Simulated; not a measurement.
Take the following structure.

```
CELL_PARAMETERS angstrom
4.31504 0.00000 0.00000
0.00000 2.49129 0.00000
-1.79779 0.00000 10.25388
ATOMIC_POSITIONS crystal
C 0.09764 0.00000 0.87416
C 0.03559 0.00000 0.72524
C 0.11917 0.00000 0.12579
C 0.43076 0.50000 0.47361
C 0.18126 0.00000 0.27480
C 0.36867 0.50000 0.32460
C 0.45186 0.00000 0.92429
C 0.18137 0.50000 0.67511
C 0.93162 0.50000 0.07567
C 0.11831 0.50000 0.52373
C 0.59764 0.50000 0.87416
C 0.53559 0.50000 0.72524
C 0.61917 0.50000 0.12579
C 0.93076 0.00000 0.47361
C 0.68126 0.50000 0.27480
C 0.86867 0.00000 0.32460
C 0.95186 0.50000 0.92429
C 0.68137 0.00000 0.67511
C 0.43162 0.00000 0.07567
C 0.61831 0.00000 0.52373
```

Describe what this structure looks like.

The element is carbon. Its lattice is base-centred monoclinic, its space group Cm (No. 8). The cell holds 20 atoms. Each C has four C in a distorted tetrahedral arrangement at 1.53 to 1.59 Å. The bonds build a three-dimensional framework.

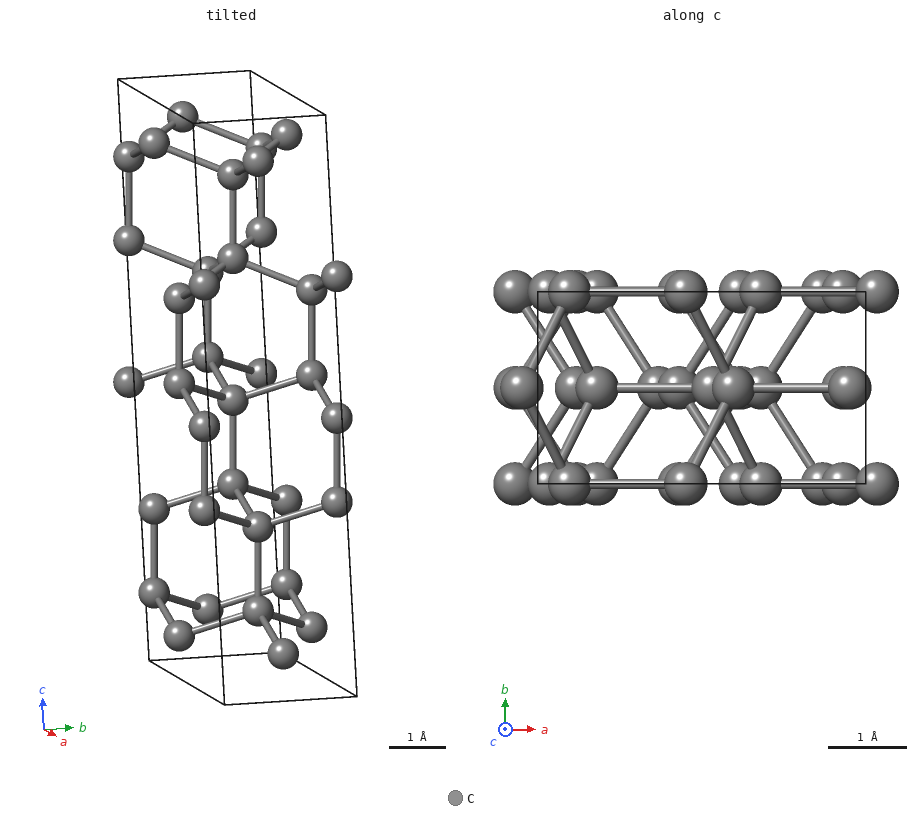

A ball-and-stick rendering, viewed slightly off an axis and along the c axis. The wireframe shows the conventional unit cell.

Origin of the cell: an entry, possibly a prediction, of the Crystallography Open Database. The cell was then strained or its atoms displaced on purpose. The program was used for an electronic-structure calculation on it.

At this level of theory the run's own cell isn't at rest (force components up to 2.2 eV/Å), so its distances can differ from those at equilibrium, the more so the softer the solid.

The LDA single point behind this (10 atoms in its input) took 4.2 s (wall time) on 2 threads of Intel Xeon Platinum 8259CL (Skylake/Cascade Lake), with a peak memory of 0.42 GiB. The command was `dft run input.yaml --threads 2 --pin off --max-ram 5120MiB --backend cpu --events-out ev --progress --plain --runs-dir out`. The host was shared with other jobs. The program was a development build.
